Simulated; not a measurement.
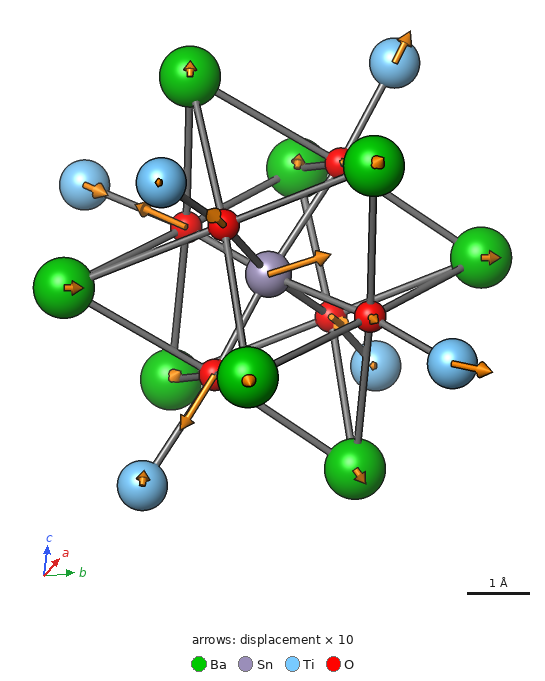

This is a relaxation of a defect cell of composition Ba$_{6}$Ti$_{5}$SnO$_{18}$. The starting structure is drawn; orange arrows show the displacements, 10 times their true length.

Style: ball-and-stick. Shown: the atoms within 4.2 Å of the atom that moves most (axes of the cell of the calculation), from a free direction.

Theory: DFT PBEsol, scalar-relativistic, plane waves, PAW.

The input:
```yaml
crystal:
  lattice:
    - [3.9499158408, 0.0, -5.6773134618]
    - [-3.9499158408, 0.0, -5.6773134618]
    - [0.0, 8.4853537587, -2.8386567309]
  atoms:
    - { symbol: Ba, position: [0.33151737, 0.33151737, 0.6666666667] }
    - { symbol: Ba, position: [0.1648507034, 0.1648507034, 0.3333333333] }
    - { symbol: Ba, position: [0.9981840367, 0.9981840367, 0.0] }
    - { symbol: Ba, position: [0.83151737, 0.83151737, 0.6666666667] }
    - { symbol: Ba, position: [0.6648507034, 0.6648507034, 0.3333333333] }
    - { symbol: Ba, position: [0.4981840367, 0.4981840367, 1.0] }
    - { symbol: Sn, position: [0.8250937907, 0.3250937907, 0.6666666667] }
    - { symbol: Ti, position: [0.658427124, 0.158427124, 0.3333333333] }
    - { symbol: Ti, position: [0.4917604574, 0.9917604574, 0.0] }
    - { symbol: Ti, position: [0.3250937907, 0.8250937907, 0.6666666667] }
    - { symbol: Ti, position: [0.158427124, 0.658427124, 0.3333333333] }
    - { symbol: Ti, position: [0.9917604574, 0.4917604574, 0.0] }
    - { symbol: O, position: [0.6744531235, 0.1744531235, 0.8303859366] }
    - { symbol: O, position: [0.5077864568, 0.0077864568, 0.4970526033] }
    - { symbol: O, position: [0.3411197902, 0.8411197902, 0.16371927] }
    - { symbol: O, position: [0.1744531235, 0.6744531235, 0.8303859366] }
    - { symbol: O, position: [0.0077864568, 0.5077864568, 0.4970526033] }
    - { symbol: O, position: [0.8411197902, 0.3411197902, 0.16371927] }
    - { symbol: O, position: [0.7563127585, 0.2563127585, 0.5029473967] }
    - { symbol: O, position: [0.5896460918, 0.0896460918, 0.1696140634] }
    - { symbol: O, position: [0.4229794252, 0.9229794252, 0.83628073] }
    - { symbol: O, position: [0.2563127585, 0.7563127585, 0.5029473967] }
    - { symbol: O, position: [0.0896460918, 0.5896460918, 0.1696140634] }
    - { symbol: O, position: [0.9229794252, 0.4229794252, 0.83628073] }
    - { symbol: O, position: [0.5893396239, 0.5893396239, 0.6666666667] }
    - { symbol: O, position: [0.4226729573, 0.4226729573, 0.3333333333] }
    - { symbol: O, position: [0.2560062906, 0.2560062906, 1.0] }
    - { symbol: O, position: [0.0893396239, 0.0893396239, 0.6666666667] }
    - { symbol: O, position: [0.9226729573, 0.9226729573, 0.3333333333] }
    - { symbol: O, position: [0.7560062906, 0.7560062906, 1.0] }
  host:
    lattice:
      - [3.9499158408, 0.0, 0.0]
      - [0.0, 2.8284512529, 2.8386567309]
      - [0.0, -2.8284512529, 2.8386567309]
    atoms:
      - { symbol: Ba, position: [0.0, 0.0036319266, 0.0036319266] }
      - { symbol: Ti, position: [0.5, 0.5164790853, 0.5164790853] }
      - { symbol: O, position: [0.5, 0.9814796896, 0.4903218797] }
      - { symbol: O, position: [0.5, 0.4903218797, 0.9814796896] }
      - { symbol: O, position: [0.0, 0.4879874188, 0.4879874188] }
basis:
  ecutwfc: 420
  xc_grid: 2
kpoints:
  mp_grid: { grid: [2, 2, 2], shift: [0.5, 0.5, 0.5] }
hamiltonian:
  xc: pbesol
scf:
  occupations: { method: gaussian, width: 0.02 }
output:
  forces: true
  stress: false
  eigenvalues: true
  charged_corrections: { defect_position: [0.82509379, 0.32509379, 0.66666667] }
  write_density: true
  write_potential: true
  elf: true
  volumetric_format: npy
relax:
  adjacent_minimum: "off"
  f_tol: 0.03
  max_steps: 40
```

Command:
```bash
dft run input.yaml --threads 8 --pin off --max-ram 16384MiB --backend cpu --events-out ev --progress --plain --runs-dir out
```

> Describe the change and its energy.

The atom that moves furthest is Sn7 (0.12 Å along [1 1 0]). By element the largest moves are Sn 0.12 Å, O 0.11 Å, Ti 0.08 Å, Ba 0.03 Å. The lattice vectors keep their values. Some distances before and after: Sn7–O13 1.866 → 2.061 Å, Sn7–O19 1.866 → 2.047 Å, Ti9–O13 2.147 → 1.983 Å, Ti8–O19 2.147 → 2.015 Å. Among the angles between lasting bonds that change: O25–Sn7–O28 170.6° → 177.3°, O13–Sn7–O19 96.2° → 91.0°, O13–Sn7–O17 174.0° → 178.6°. The energy falls by 0.786 eV per cell of the calculation in 5 geometry steps. Largest force component: 4.2 eV/Å at the start, 0.012 eV/Å at the end.

Limits of the set-up: the periodic images lie only 6.9 Å apart, so the values are limited by the cell's size.

The PBEsol relaxation behind this (30 atoms in its input) needed 30 s of wall time on 8 threads of Arm Neoverse V2, with a peak memory of 1.2 GiB. The machine was shared, so the time is rough. The program was a development build.
